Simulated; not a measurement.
**Cu12HO: single-point calculation (part 1 of 3)**

System: Cu12HO (slab, 14 atoms in the cell).
Method: DFT PBE, scalar-relativistic, plane waves, PAW, PAW set soft_1, spin-polarised.

The structure derives from an entry of the Crystallography Open Database. Figures and captions count atoms from 1; the log counts them from 0 in places.

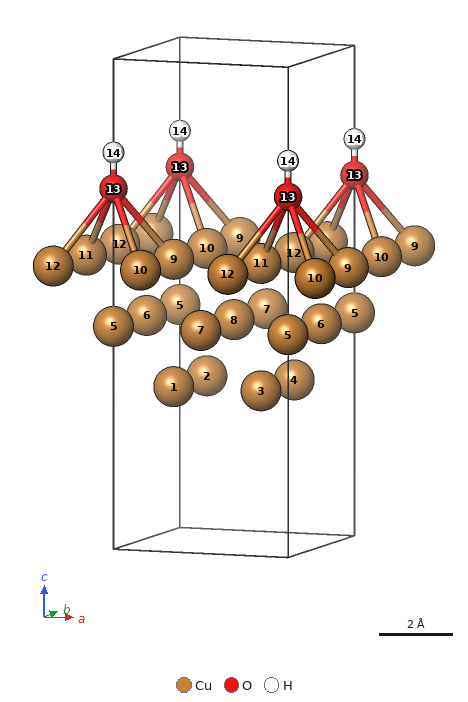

Figure 1. The structure (ball-and-stick view of the cell of the calculation, with the vacuum cut short, seen slightly off an axis; atoms are numbered from 1 in the order of the input). An atom can appear more than once, as a periodic image.

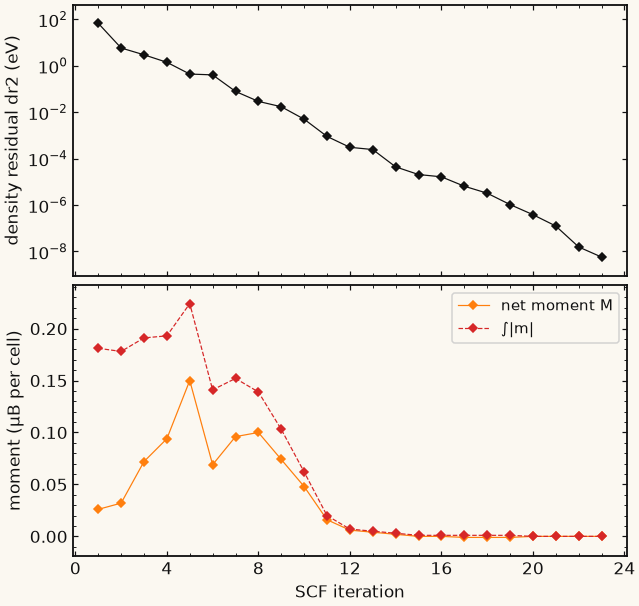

Figure 2. Convergence of the self-consistent field: density residual dr2 and magnetic moment against the SCF iteration. The residual falls at every step. The net moment starts and ends at 0.0 μB per cell, and ∫|m| falls to zero.

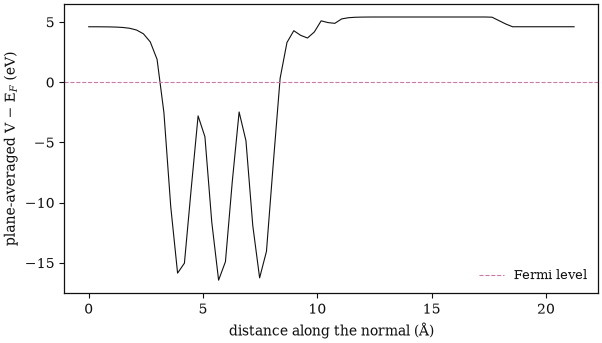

Figure 3. Plane average of the electrostatic potential energy of an electron across the cell, from the Fermi level. The vacuum level lies 5.42 eV above the Fermi level on the upper side and 4.61 eV on the lower.

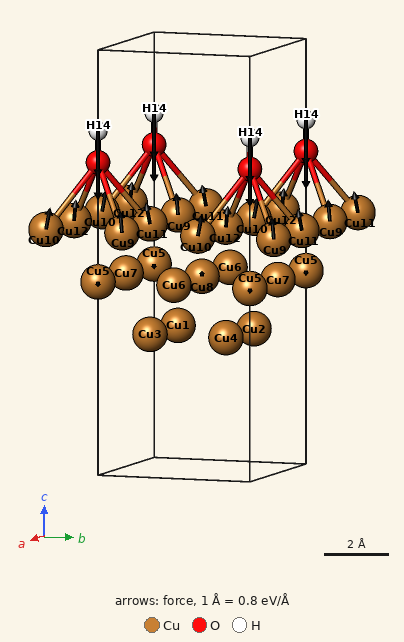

Figure 4. Forces on the atoms as black arrows (ball-and-stick view of the cell of the calculation, with the vacuum cut short, seen slightly off an axis; atoms are numbered from 1 in the order of the input); the smallest are left out. The largest act on H14 (1.18 eV/Å); O13 (0.97 eV/Å); Cu9, Cu10, Cu11, Cu12 (0.57 eV/Å). The geometry is not a stationary point of this energy.

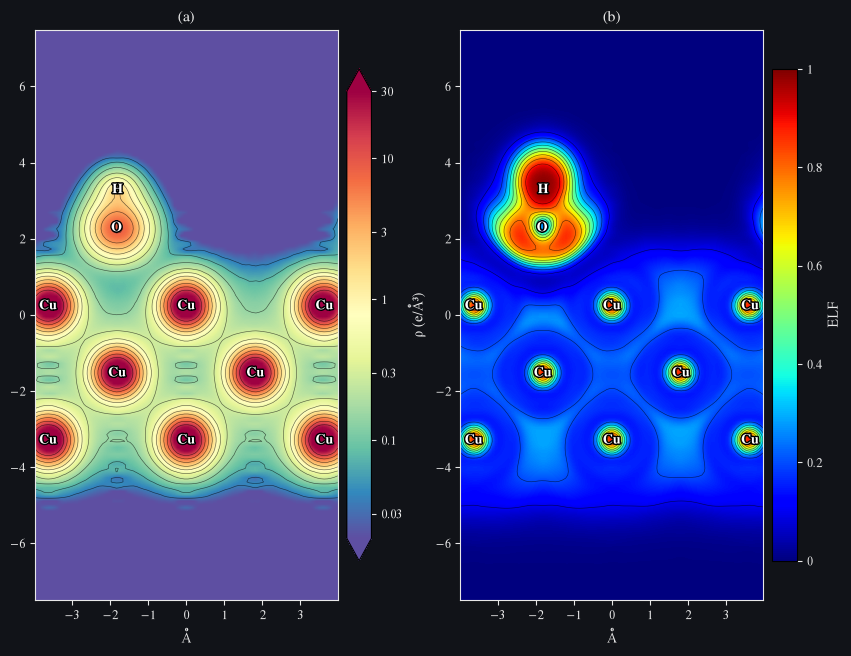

Figure 5. (a) valence electron density; (b) electron localisation function on the (11̄0) plane of the calculation cell, a cut from vacuum to vacuum. The section cuts through Cu, O and H sites. O–H (1.00 Å): ρ is about 3.3 e/Å³ halfway, with its minimum of 2.2 e/Å³ about 0.8 Å from O; the ELF climbs to about 1 towards the hydrogen, as it does in any bond to H; a covalent bond by its length. The density dies away to nearly zero in the vacuum. The strong features right at Cu lie inside the PAW spheres (semicore, d or f shells) and say nothing about bonding. The plotted fields are those of the smooth pseudo-waves, so they aren't physical inside the PAW spheres.

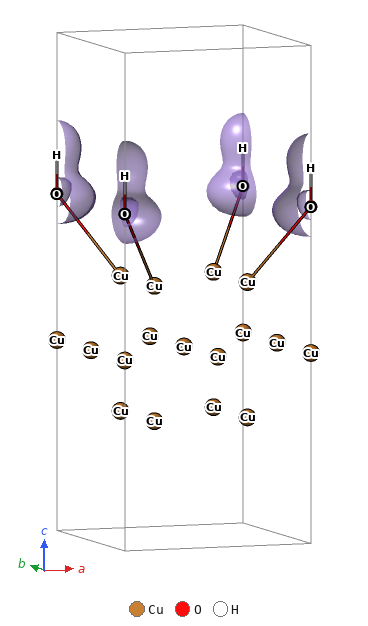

Figure 6. Isosurface of the ELF at 0.7 (purple), seen slightly off an axis. Only the valence region is drawn (cores and ρ < 0.01 e/Å³ removed). Sticks mark near contacts.

These pictures come from the run below.

Input
```yaml
crystal:
  lattice:
    - [5.1319544654, 0.0, 0.0]
    - [0.0, 5.1319544654, 0.0]
    - [0.0, 0.0, 21.527931415]
  atoms:
    - { symbol: Cu, position: [0.25, 0.25, 0.1858051256] }
    - { symbol: Cu, position: [0.25, 0.75, 0.1858051256] }
    - { symbol: Cu, position: [0.75, 0.25, 0.1858051256] }
    - { symbol: Cu, position: [0.75, 0.75, 0.1858051256] }
    - { symbol: Cu, position: [0.0, 0.0, 0.2677460909] }
    - { symbol: Cu, position: [0.0, 0.5, 0.2677460909] }
    - { symbol: Cu, position: [0.5, 0.0, 0.2677460909] }
    - { symbol: Cu, position: [0.5, 0.5, 0.2677460909] }
    - { symbol: Cu, position: [0.25, 0.25, 0.3496820605] }
    - { symbol: Cu, position: [0.25, 0.75, 0.3496820605] }
    - { symbol: Cu, position: [0.75, 0.25, 0.3496820605] }
    - { symbol: Cu, position: [0.75, 0.75, 0.3496820605] }
    - { symbol: O, position: [0.0, 0.0, 0.4449071873], spin: 1.0 }
    - { symbol: H, position: [0.0, 0.0, 0.4913584687] }
basis:
  ecutwfc: 420
kpoints:
  mp_grid: { grid: [5, 5, 1] }
hamiltonian:
  xc: pbe
  pseudopotentials: { kind: paw, paw: { folder: soft_1 } }
scf:
  occupations: { method: gaussian, width: 0.1 }
output:
  forces: true
  eigenvalues: true
  populations: true
  write_density: true
  write_potential: true
  elf: true
  volumetric_format: npy
magnetization:
  spin_polarized: true
efield:
  axis: 3
  dipole_correction: true
  ramp_width: 0.04
```

Command:
```bash
dft run input.yaml --threads 8 --pin off --max-ram 22528MiB --backend cpu --events-out ev --progress --plain --runs-dir out
```

Output
```
Engine: dft, aarch64-unknown-linux-gnu
Pseudopotentials: kind: paw
Pseudopotential: Cu, paw, valence charge 19, recommended cutoff 420 eV (normal), [file]
Pseudopotential: O, paw, valence charge 6, recommended cutoff 420 eV (normal), [file]
Pseudopotential: H, paw, valence charge 1, recommended cutoff 420 eV (normal), [file]
Functional definition: PBE
  parameter kappa = 0.804
  parameter beta = 0.06672455060314922
  exchange = pbe_x(kappa = kappa, mu = beta*pi^2/3)
  correlation = pbe_c(beta = beta)
Crystal: 14 atoms, lattice volume = 566.980 Å³
Basis set: ecut = 420 eV, 11071 PW (Γ), exchange–correlation on 72×72×288 points (8 copies of the dense FFT grid, shifted against one another)
Bands: 142, of which v1, the nominal top of the filled ones, is band 118 counted from 1 (117 counted from 0)
Symmetry: 8 space group operations
k-points: 6 of 25
Non-local potential: Cu, projectors of the file, l = 0: 3, l = 1: 2, l = 2: 3, l = 3: 1
Non-local potential: O, projectors of the file, l = 0: 2, l = 1: 2, l = 2: 1
Non-local potential: H, projectors of the file, l = 0: 2, l = 1: 1
PAW form: soft (Blöchl's): semilocal exchange-correlation on the pseudo side does not see the compensation charge
PAW one-centre angular grid: Cu, 590 points (default); XC on 64 Gauss nodes
PAW one-centre angular grid: O, 110 points (default); XC on 64 Gauss nodes
PAW one-centre angular grid: H, 110 points (default); XC on 64 Gauss nodes
Initial density: superposition of atomic densities (neutral atoms: chi_scale 0, normalization atom)
Starting moments: Σ|m| = 1 μB on 1 of 14 sites
Initial wavefunctions: pseudopotential atomic-orbital guess
Functional: x = pbe(κ = 0.804, μ = 0.2195149727645171), c = pbe(β = 0.06672455060314922)
```

Timing: the PBE single point behind this (14 atoms in its input) needed 61 s of wall time on 8 threads of Arm Neoverse N1, with a peak memory of 3.1 GiB. The host was shared, and the program was a development build.
